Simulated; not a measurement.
```
In Ga As
1.0
     4.14412    0.00000    0.00000
     0.00000    4.14412    0.00000
     0.00000    0.00000    5.90400
In Ga As
1 1 2
Direct
  0.00000 0.00000 0.50000
  0.50000 0.50000 0.00000
  0.50000 0.00000 0.76971
  0.00000 0.50000 0.23029
```

Space group P-4m2; a cell that goes back to a database of computed crystals (as listed there, or changed since), not necessarily the ambient phase.

Method: DFT PBEsol, scalar-relativistic, plane waves, PAW.

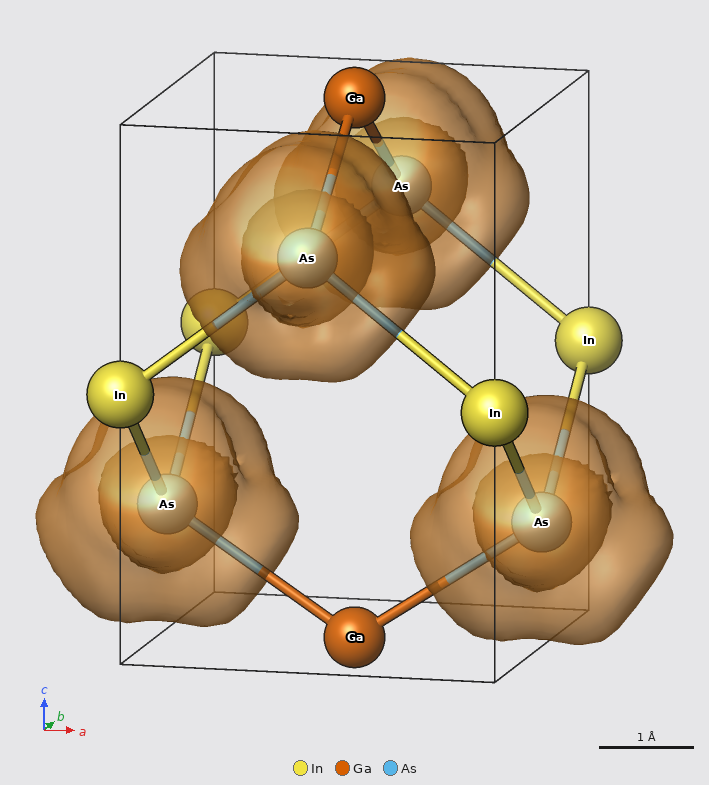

InGaAs2. Isosurface of the electron localisation function at 0.6 (orange), seen slightly off an axis. Only the valence region is drawn (cores and ρ < 0.01 e/Å³ removed). Sticks mark near contacts.

In a PAW calculation such maps are meaningful between the atoms, not at the nuclei.

> Identify the bonds, lone pairs and shells in this picture.

The surface consists of two regions on As in which the atom's valence shell and bonds are merged, counted in one cell of 4 atoms. Any copies at cell faces, edges or corners count once. Profiles from the grid: Ga–As (2.48 Å): the ELF peaks at about 0.75 between the atoms. In–As (2.61 Å): the ELF peaks at about 0.75 between the atoms.

Time and hardware: a run of the PBEsol cell relaxation behind this (4 atoms in its input) took 3.7 min of wall time on one thread of Arm Neoverse V1, with a peak memory of 0.57 GiB. The command was `dft run input.yaml --threads 1 --pin off --max-ram 2560MiB --backend cpu --events-out ev --progress --plain --runs-dir out`. The host was shared with other jobs. The program was a development build.
